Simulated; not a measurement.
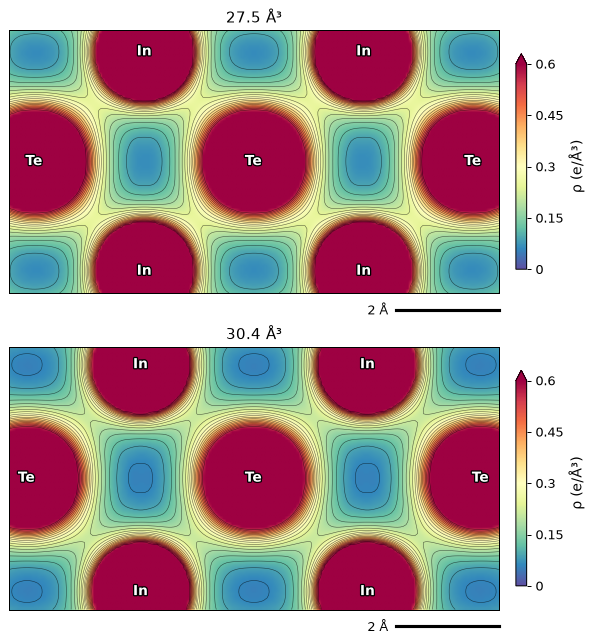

InTe. The valence charge density (pseudo) of cells scaled evenly to different volumes (given per atom above each panel), on the (011) plane of each (indices in the axes of the cell below), at one length scale and on one colour scale.

Theory: Kohn-Sham DFT of a periodic cell, LDA, built-in PAW.

In a PAW calculation such maps are meaningful between the atoms, not at the nuclei.

The largest cell:

```xyz
2
Lattice="0.0000 3.1205 3.1205 3.1205 0.0000 3.1205 3.1205 3.1205 0.0000" Properties=species:S:1:pos:R:3 pbc="T T T"
Te    3.1205    3.1205    3.1205
In    0.0000    0.0000    0.0000
```

| volume (Å³/atom) | In–Te contact in the plane (Å) | ρ at its midpoint (e/Å³) | pressure (GPa) | 
| --- | --- | --- | --- |
| 27.47 | 3.017 | 0.258 | 2.0 | 
| 29.22 | 3.080 | ? | ? | 
| 30.39 | 3.121 | 0.220 | −2.9 | 

**What values belong in the row with question marks?**

Over the known rows ln ρ falls by 1.53 per Å of In–Te distance (the line through the two), which gives 0.234 e/Å³ at 3.080 Å; the calculation gives 0.234 e/Å³. For the pressure, a straight line in volume between the neighbouring rows gives −0.9 GPa; the calculation gives −1.3, lower because pressure rises ever faster on compression.

Cost: 3 timed runs behind this (LDA single point; inputs of 2 atoms) needed 1.6 to 2.1 s of wall time each, on one thread of Intel Xeon at 2.3 GHz. Launch command: `dft run input.yaml --threads 1 --pin off --max-ram 3584MiB --backend cpu --events-out ev --progress --plain --runs-dir out`. The hosts were shared, so the times are rough. The program was a development build.
